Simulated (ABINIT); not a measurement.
Si: geometry relaxation (part 1 of 3)

Si (4 atoms in the cell), computed with Kohn-Sham DFT of a periodic cell, LDA, PseudoDojo NC SR LDA v0.4.1 standard, no spin polarisation (ABINIT 10.8.3).

The structure derives from a Materials Project entry.

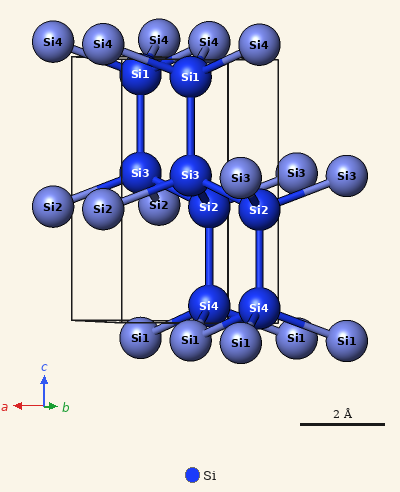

The structure as given in the input (ball-and-stick view of the cell of the calculation, repeated 1 × 2 × 1, seen at an oblique angle; neighbours outside the cell are drawn fainter; atoms are numbered from 1 in the order of the input). An atom can appear more than once, as a periodic image.

## Results in brief

| quantity | value |
| --- | --- |
| outcome | converged |
| space group (tolerance 0.01 Å) | P6₃/mmc (194) |
| electrons treated | 16 |
| free energy | −463.8946 eV |
| Fermi energy | 5.269 eV |
| gap on the k-point mesh | 0.27 eV |
| pressure | 0.00 GPa |
| final volume | 78.46 Å³ |
| largest force (length of the vector) at the end | under 0.001 eV/Å |
| final cell | a = 3.799 Å, b = 3.799 Å, c = 6.277 Å, α = 90.00°, β = 90.00°, γ = 120.00° |
| hardware | 1 thread of Arm Neoverse V2, 24 GiB of memory available, shared host |
| wall time | 35 s |
| peak memory | 0.07 GiB |

## Input file
```
pp_dirpath "./"
pseudos "Si.upf"

acell 3.8313174605 3.8313174606 6.3326220002 Angstrom
rprim
     1.0000000000     0.0000000000     0.0000000000
    -0.5000000000     0.8660254038     0.0000000000
     0.0000000000     0.0000000000     1.0000000000
ntypat 1
znucl 14
natom 4
typat 1 1 1 1
chkprim 0
chksymtnons 0
tolsym 1.0e-6
xred
            2/3            1/3   0.9369905000
            1/3            2/3   0.4369905000
            2/3            1/3   0.5630095000
            1/3            2/3   0.0630095000

ecut 16.0
ecutsm 0.5

kptopt 1
ngkpt 6 6 3
nshiftk 1
shiftk 0.0 0.0 0.0

ixc 7

nband 12
occopt 3
tsmear 0.00183747

nstep 80
tolvrs 1.0e-12

iomode 3
prteig 0
prtebands 0
prtwf 0
prtden 0

ionmov 2
optcell 2
ntime 50
tolmxf 2.0e-5
dilatmx 1.08
```

Launch command:
```bash
abinit run.abi > log 2>&1
```

## Output
```
.Version 10.8.3 of ABINIT
 Symmetries : space group P6_3/m m c (#194); Bravais hP (primitive hexag.)
================================================================================
 Values of the parameters that define the memory need of the present run
     intxc =       0    ionmov =       2      iscf =       7    lmnmax =       6
     lnmax =       6     mgfft =      48  mpssoang =       3    mqgrid =    3001
     natom =       4  nloc_mem =       1    nspden =       1   nspinor =       1
    nsppol =       1      nsym =      24    n1xccc =    2501    ntypat =       1
    occopt =       3   xclevel =       1
       mpw =        2099          nfft =       43200          nkpt =          14
================================================================================
================================================================================

--------------------------------------------------------------------------------
------------- Echo of variables that govern the present computation ------------
--------------------------------------------------------------------------------
 -outvars: echo values of preprocessed input variables --------
            acell      7.2401407018E+00  7.2401407019E+00  1.1966921239E+01 Bohr
              amu      2.80855000E+01
          chkprim           0
      chksymtnons           0
          dilatmx      1.08000000E+00
             ecut      1.60000000E+01 Hartree
           ecutsm      5.00000000E-01 Hartree
           ionmov           2
              ixc           7
         kptrlatt        6    0    0      0    6    0      0    0    3
          kptrlen      3.59007637E+01
            natom           4
            nband          12
            ngfft          30      30      48
             nkpt          14
            nstep          80
             nsym          24
            ntime          50
           ntypat           1
           occopt           3
          optcell           2
           prtden           0
        prtebands           0
           prteig           0
            prtwf           0
            rprim      1.0000000000E+00  0.0000000000E+00  0.0000000000E+00
                      -5.0000000000E-01  8.6602540380E-01  0.0000000000E+00
                       0.0000000000E+00  0.0000000000E+00  1.0000000000E+00
          spgroup         194
           tolmxf      2.00000000E-05
           tolsym      1.00000000E-06
           tolvrs      1.00000000E-12
           tsmear      1.83747000E-03 Hartree
            typat      1  1  1  1
           xangst      1.9156587302E+00  1.1060060836E+00  5.9336066543E+00
                      -3.3332682859E-11  2.2120121673E+00  2.7672956542E+00
                       1.9156587302E+00  1.1060060836E+00  3.5653263460E+00
                      -3.3332682859E-11  2.2120121673E+00  3.9901534592E-01
            xcart      3.6200703508E+00  2.0900485917E+00  1.1212891515E+01
                      -6.2989641646E-11  4.1800971833E+00  5.2294308958E+00
                       3.6200703508E+00  2.0900485917E+00  6.7374903435E+00
                      -6.2989641646E-11  4.1800971833E+00  7.5402972383E-01
             xred      6.6666666667E-01  3.3333333333E-01  9.3699050000E-01
                       3.3333333333E-01  6.6666666667E-01  4.3699050000E-01
                       6.6666666667E-01  3.3333333333E-01  5.6300950000E-01
                       3.3333333333E-01  6.6666666667E-01  6.3009500000E-02
            znucl       14.00000

================================================================================

 chkinp: Checking input parameters for consistency.

================================================================================
== DATASET  1 ==================================================================

--- !DatasetInfo
iteration_state: {dtset: 1, }
dimensions: {natom: 4, nkpt: 14, mband: 12, nsppol: 1, nspinor: 1, nspden: 1, mpw: 2099, }
cutoff_energies: {ecut:  16.0, pawecutdg:  -1.0, }
electrons: {nelect:   1.60000000E+01, charge:   0.00000000E+00, occopt:   3.00000000E+00, tsmear:   1.83747000E-03, }
meta: {optdriver: 0, ionmov: 2, optcell: 2, iscf: 7, paral_kgb: 0, }
...

 Exchange-correlation functional for the present dataset will be:
  LDA: Perdew-Wang 92 LSD fit to Ceperley-Alder data - ixc=7
  J.P.Perdew and Y.Wang, PRB 45, 13244 (1992)

 Real(R)+Recip(G) space primitive vectors, cartesian coordinates (Bohr,Bohr^-1):
 R(1)=  7.2401407  0.0000000  0.0000000  G(1)=  0.1381189  0.0797430  0.0000000
 R(2)= -3.6200704  6.2701458  0.0000000  G(2)=  0.0000000  0.1594859  0.0000000
 R(3)=  0.0000000  0.0000000 11.9669212  G(3)=  0.0000000  0.0000000  0.0835637
 Unit cell volume ucvol=  5.4325918E+02 bohr^3
 Angles (23,13,12)=  9.00000000E+01  9.00000000E+01  1.20000000E+02 degrees

 getcut: wavevector=  0.0000  0.0000  0.0000  ngfft=  30  30  48
         ecut(hartree)=     18.662   => boxcut(ratio)=   2.06258

--- Pseudopotential description ------------------------------------------------
- pspini: atom type   1  psp file is ./Si.upf
  14.00000   4.00000  180309                  znucl, zion, pspdat
12 -1012 2 -1 1510                            pspcod,pspxc,lmax,lloc,mmax
     nproj     2     2     2

   4.26882533E+02                                ecore*ucvol(ha*bohr**3)
--------------------------------------------------------------------------------

================================================================================

=== [ionmov= 2] Broyden-Fletcher-Goldfarb-Shanno method (forces)
================================================================================

--- Iteration: ( 1/50) Internal Cycle: (1/1)
--------------------------------------------------------------------------------

---SELF-CONSISTENT-FIELD CONVERGENCE--------------------------------------------

--- !BeginCycle
iteration_state: {dtset: 1, itime: 1, icycle: 1, }
solver: {iscf: 7, nstep: 80, nline: 4, wfoptalg: 0, }
tolerances: {tolvrs: 1.00E-12, }
...

     iter   Etot(hartree)      deltaE(h)  residm     vres2
 ETOT  1  -17.035114586817    -1.704E+01 1.047E-02 1.866E+01
 ETOT  2  -17.047107602358    -1.199E-02 1.190E-03 6.814E-01
 ETOT  3  -17.047248622225    -1.410E-04 4.616E-04 1.980E-02
 ETOT  4  -17.047250838558    -2.216E-06 4.376E-04 2.044E-04
 ETOT  5  -17.047250863542    -2.498E-08 1.699E-04 3.625E-06
 ETOT  6  -17.047250864089    -5.468E-10 5.366E-04 8.445E-08
 ETOT  7  -17.047250864102    -1.298E-11 1.215E-04 6.647E-10
 ETOT  8  -17.047250864102    -1.883E-13 2.991E-04 1.556E-11
 ETOT  9  -17.047250864102    -1.101E-13 4.057E-05 1.518E-13

 At SCF step    9       vres2   =  1.52E-13 < tolvrs=  1.00E-12 =>converged.

 Cartesian components of stress tensor (hartree/bohr^3)
  sigma(1 1)=  7.92258206E-05  sigma(3 2)=  0.00000000E+00
  sigma(2 2)=  7.92258205E-05  sigma(3 1)=  0.00000000E+00
  sigma(3 3)=  8.04004526E-05  sigma(2 1)=  2.29904982E-14

--- !ResultsGS
iteration_state: {dtset: 1, itime: 1, icycle: 1, }
comment   : Summary of ground state results
lattice_vectors:
- [  7.2401407,   0.0000000,   0.0000000, ]
- [ -3.6200704,   6.2701458,   0.0000000, ]
- [  0.0000000,   0.0000000,  11.9669212, ]
lattice_lengths: [   7.24014,    7.24014,   11.96692, ]
lattice_angles: [ 90.000,  90.000, 120.000, ] # degrees, (23, 13, 12)
lattice_volume:   5.4325918E+02
convergence: {deltae: -1.101E-13, res2:  1.518E-13, residm:  4.057E-05, diffor: null, }
etotal    :  -1.70472509E+01
entropy   :   0.00000000E+00
fermie    :   1.85687773E-01
cartesian_stress_tensor: # hartree/bohr^3
- [  7.92258206E-05,   2.29904982E-14,   0.00000000E+00, ]
- [  2.29904982E-14,   7.92258205E-05,   0.00000000E+00, ]
- [  0.00000000E+00,   0.00000000E+00,   8.04004526E-05, ]
pressure_GPa:  -2.3424E+00
xred      :
- [  6.6667E-01,   3.3333E-01,   9.3699E-01, Si]
- [  3.3333E-01,   6.6667E-01,   4.3699E-01, Si]
- [  6.6667E-01,   3.3333E-01,   5.6301E-01, Si]
- [  3.3333E-01,   6.6667E-01,   6.3009E-02, Si]
cartesian_forces: # hartree/bohr
- [  1.11571529E-28,  -2.14719507E-29,   3.94141424E-04, ]
- [ -3.71905096E-29,  -1.07359754E-28,   3.94141424E-04, ]
- [ -4.83476625E-28,  -2.14719507E-29,  -3.94141424E-04, ]
- [  4.09095606E-28,   1.50303655E-28,  -3.94141424E-04, ]
force_length_stats: {min:   3.94141424E-04, max:   3.94141424E-04, mean:   3.94141424E-04, }
...

 Integrated electronic density in atomic spheres:
 ------------------------------------------------
 Atom  Sphere_radius  Integrated_density
    1        2.00000          1.79657541
    2        2.00000          1.79657541
    3        2.00000          1.79657541
    4        2.00000          1.79657541

---OUTPUT-----------------------------------------------------------------------

 Cartesian coordinates (xcart) [bohr]
  3.62007035084526E+00  2.09004859165618E+00  1.12128915154502E+01
 -6.29896416455758E-11  4.18009718331237E+00  5.22943089581199E+00
  3.62007035084526E+00  2.09004859165618E+00  6.73749034346435E+00
 -6.29896416455758E-11  4.18009718331237E+00  7.54029723826182E-01
 Reduced coordinates (xred)
  6.66666666666667E-01  3.33333333333333E-01  9.36990500000000E-01
  3.33333333333333E-01  6.66666666666667E-01  4.36990500000000E-01
  6.66666666666667E-01  3.33333333333333E-01  5.63009500000000E-01
  3.33333333333333E-01  6.66666666666667E-01  6.30095000000000E-02
 Cartesian forces (fcart) [Ha/bohr]; max,rms= 3.94141E-04 2.27558E-04 (free atoms)
  1.11571528817206E-28 -2.14719507295431E-29  3.94141424049622E-04
 -3.71905096057353E-29 -1.07359753656682E-28  3.94141424049622E-04
 -4.83476624874558E-28 -2.14719507385100E-29 -3.94141424049622E-04
  4.09095605663088E-28  1.50303655124735E-28 -3.94141424049622E-04
 Gradient of E wrt nuclear positions in reduced coordinates (gred)
 -8.07793566946316E-28  5.38529044630877E-28 -4.71665937873804E-03
  2.69264522315439E-28  5.38529044630877E-28 -4.71665937873804E-03
  3.50043879010070E-27 -1.61558713389263E-27  4.71665937873804E-03
 -2.96190974546983E-27  5.38529044630877E-28  4.71665937873804E-03
 Scale of Primitive Cell (acell) [bohr]
  7.24014070175351E+00  7.24014070194248E+00  1.19669212392763E+01
 Real space primitive translations (rprimd) [bohr]
  7.24014070175351E+00  0.00000000000000E+00  0.00000000000000E+00
 -3.62007035097124E+00  6.27014577496855E+00  0.00000000000000E+00
  0.00000000000000E+00  0.00000000000000E+00  1.19669212392763E+01
 Unitary Cell Volume (ucvol) [Bohr^3]=  5.43259183753591E+02
 Angles (23,13,12)= [degrees]
  9.00000000000000E+01  9.00000000000000E+01  1.19999999999554E+02
 Lengths [Bohr]
  7.24014070175351E+00  7.24014070204005E+00  1.19669212392763E+01
 Stress tensor in cartesian coordinates (strten) [Ha/bohr^3]
  7.92258206114419E-05  2.29904982236217E-14  0.00000000000000E+00
  2.29904982236217E-14  7.92258204769735E-05  0.00000000000000E+00
  0.00000000000000E+00  0.00000000000000E+00  8.04004525678582E-05
 Total energy (etotal) [Ha]= -1.70472508641024E+01

--- Iteration: ( 2/50) Internal Cycle: (1/1)
--------------------------------------------------------------------------------

---SELF-CONSISTENT-FIELD CONVERGENCE--------------------------------------------

--- !BeginCycle
iteration_state: {dtset: 1, itime: 2, icycle: 1, }
solver: {iscf: 7, nstep: 80, nline: 4, wfoptalg: 0, }
tolerances: {tolvrs: 1.00E-12, }
...

     iter   Etot(hartree)      deltaE(h)  residm     vres2
 ETOT  1  -17.047505805452    -1.705E+01 6.811E-04 5.306E-02
 ETOT  2  -17.047518785145    -1.298E-05 1.391E-04 3.154E-03
 ETOT  3  -17.047519324400    -5.393E-07 2.478E-05 7.141E-05
 ETOT  4  -17.047519331788    -7.388E-09 3.603E-05 5.511E-07
 ETOT  5  -17.047519331855    -6.684E-11 1.786E-05 6.523E-09
 ETOT  6  -17.047519331855    -9.130E-13 1.058E-05 6.752E-11
 ETOT  7  -17.047519331855     4.263E-14 9.289E-06 1.094E-12
 ETOT  8  -17.047519331855     2.487E-14 2.932E-06 1.705E-14

 At SCF step    8       vres2   =  1.71E-14 < tolvrs=  1.00E-12 =>converged.

 Cartesian components of stress tensor (hartree/bohr^3)
  sigma(1 1)=  5.77002422E-05  sigma(3 2)=  0.00000000E+00
  sigma(2 2)=  5.77002421E-05  sigma(3 1)=  0.00000000E+00
  sigma(3 3)=  5.93301723E-05  sigma(2 1)=  2.29810997E-14

--- !ResultsGS
iteration_state: {dtset: 1, itime: 2, icycle: 1, }
comment   : Summary of ground state results
lattice_vectors:
- [  7.2229325,   0.0000000,   0.0000000, ]
- [ -3.6114663,   6.2552431,   0.0000000, ]
- [  0.0000000,   0.0000000,  11.9380569, ]
lattice_lengths: [   7.22293,    7.22293,   11.93806, ]
lattice_angles: [ 90.000,  90.000, 120.000, ] # degrees, (23, 13, 12)
lattice_volume:   5.3937572E+02
convergence: {deltae:  2.487E-14, res2:  1.705E-14, residm:  2.932E-06, diffor: null, }
etotal    :  -1.70475193E+01
entropy   :   0.00000000E+00
fermie    :   1.87892517E-01
cartesian_stress_tensor: # hartree/bohr^3
- [  5.77002422E-05,   2.29810997E-14,   0.00000000E+00, ]
- [  2.29810997E-14,   5.77002421E-05,   0.00000000E+00, ]
- [  0.00000000E+00,   0.00000000E+00,   5.93301723E-05, ]
pressure_GPa:  -1.7136E+00
xred      :
- [  6.6667E-01,   3.3333E-01,   9.3702E-01, Si]
- [  3.3333E-01,   6.6667E-01,   4.3702E-01, Si]
- [  6.6667E-01,   3.3333E-01,   5.6298E-01, Si]
- [  3.3333E-01,   6.6667E-01,   6.2977E-02, Si]
cartesian_forces: # hartree/bohr
- [  3.72791137E-29,  -6.45693189E-29,   2.44412592E-04, ]
- [ -1.11837341E-28,   3.65892807E-28,   2.44412592E-04, ]
- [  3.72791137E-29,  -2.36754169E-28,  -2.44412592E-04, ]
- [  3.72791137E-29,  -6.45693189E-29,  -2.44412592E-04, ]
force_length_stats: {min:   2.44412592E-04, max:   2.44412592E-04, mean:   2.44412592E-04, }
...

 Integrated electronic density in atomic spheres:
```
